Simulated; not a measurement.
Structure data:

```yaml
crystal:
  lattice:
    - [3.49338, -0.00475, -0.07667]
    - [-1.75080, 3.02298, 0.07666]
    - [-0.10904, 0.06293, 5.41757]
  atoms:
    - { symbol: Pt, position: [0.00000, 0.00000, 0.50000] }
    - { symbol: S, position: [0.66054, 0.33946, 0.25381] }
    - { symbol: S, position: [0.33876, 0.66124, 0.75193] }
```

Summarise the structure in words.

The structure is one of PtS$_{2}$. Strictly the space group is Cm (No. 8, within 0.01 Å). It is a distorted form of a primitive hexagonal structure, space group P-3m1 (No. 164) within 0.45 Å: cadmium iodide (CdI₂, 1T) type. Atoms per cell: 3 (1 Pt, 2 S). The polyhedra are PtS6 octahedra; they share edges. The coordination shell of Pt holds six S in an octahedral arrangement at 2.40 to 2.45 Å. S is coordinated by three Pt in a trigonal pyramidal arrangement at 2.40 to 2.45 Å. The bonds build PtS2 layers parallel to (001).

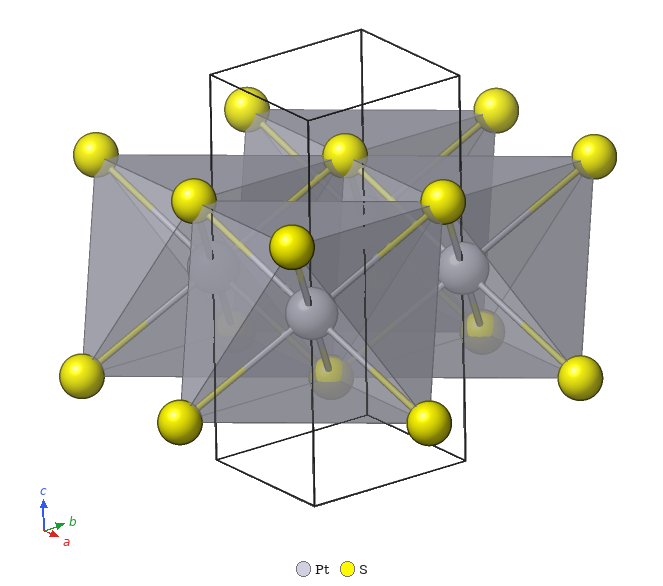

Figure: polyhedral view slightly off an axis. The lines enclose the unit cell; boundary atoms appear with their images. Some neighbours outside the box are added.

Provenance: a structure as deposited in the Crystallography Open Database. The cell was then strained or its atoms displaced on purpose. It was the input of a calculation with the program.

At this level of theory the cell isn't at rest (force components up to 1.1 eV/Å), so its distances can differ from those at equilibrium, the more so the softer the solid.

Time and hardware: the PBE single point behind this (3 atoms in its input) took 1.7 min of wall time on one thread (processor not recorded). The program was a development build.
